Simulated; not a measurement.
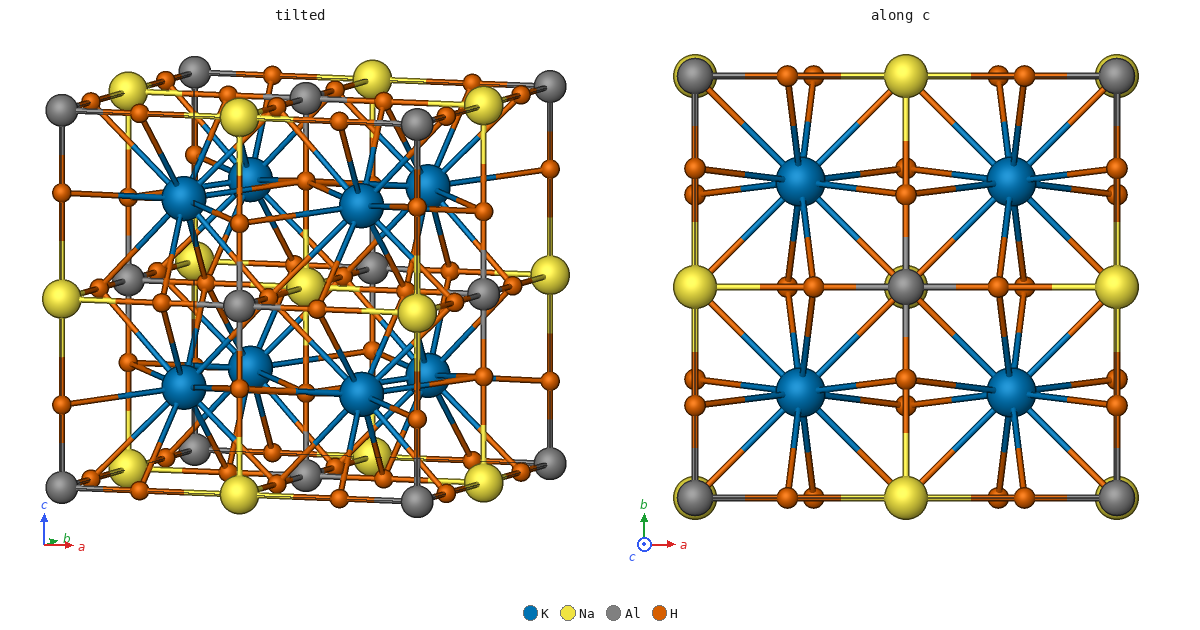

The image is a ball-and-stick drawing of a crystal, viewed slightly off an axis and along the c axis. The frame is the conventional unit cell; atoms at its boundary are shown with their periodic copies.

K₂NaAlH₆, double perovskite (elpasolite, K₂NaAlF₆ type), space group Fm-3m (No. 225), a = 8.124 Å, b = 8.124 Å, c = 8.124 Å, α = 90.00°, β = 90.00°, γ = 90.00°. The model was built from a structure listed in the Materials Project. Earlier steps of the study may have refined or changed the cell and positions. A calculation with the program used it as input.

This one geometry was computed with an electronic-structure code (DFT, plane waves, PAW) at three levels of theory: r2SCAN, PBE and PBEsol.

### How does the band gap change with the level of theory?

PBEsol: a gap of 2.13 eV, indirect; PBE: a gap of 2.35 eV, indirect; r2SCAN: a gap of 2.94 eV, indirect.

### Collect the results in a table.

| level | cutoff (eV) | k-mesh of the run's cell | gap (eV) | pressure (GPa) |
| --- | --- | --- | --- | --- |
| r2SCAN | 500 | 6×6×6 | 2.94 | -1.0 |
| PBE | 420 | 6×6×6 | 2.35 | 0.0 |
| PBEsol | 420 | 6×6×6 | 2.13 | -1.0 |

Gaps are taken on the k-mesh, the band path or extra points of each run.

Wall-clock times with 10 atoms in the input: PBE single point, 40 s; PBEsol single point, 40 s; r2SCAN single point, 51 s. They ran on 2 threads of Arm Neoverse V1. The times give a sense of scale, and aren't a controlled comparison. The hosts were shared with other jobs. The program was a development build.
